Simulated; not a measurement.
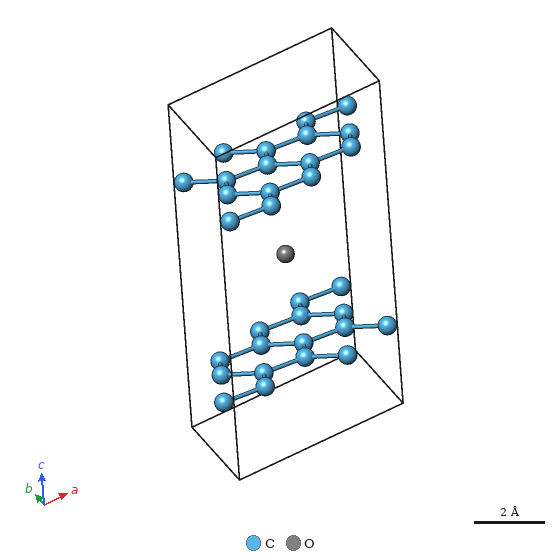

The figure gives a ball-and-stick picture of the atoms, viewed slightly off an axis. The frame is the supercell; atoms at its boundary are shown with their periodic copies. The host is C, in a cell of 28 sites, and the cell is neutral.

Describe the defect.

An interstitial oxygen atom. It has no bonds drawn to it.

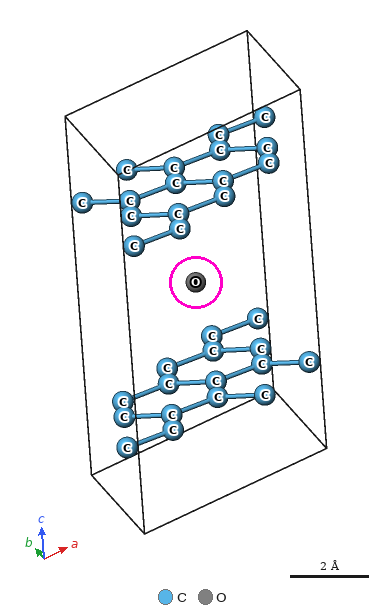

The same cell with a ring at the defect's site.

The atoms were relaxed in the host's cell with DFT PBE, scalar-relativistic, plane waves, PAW.

Run time: the PBE relaxation behind this (29 atoms in its input) took 41 s of wall time on 4 threads of Intel Xeon Platinum 8375C (Ice Lake), with a peak memory of 1.3 GiB. The machine was shared, and the program was a development build.
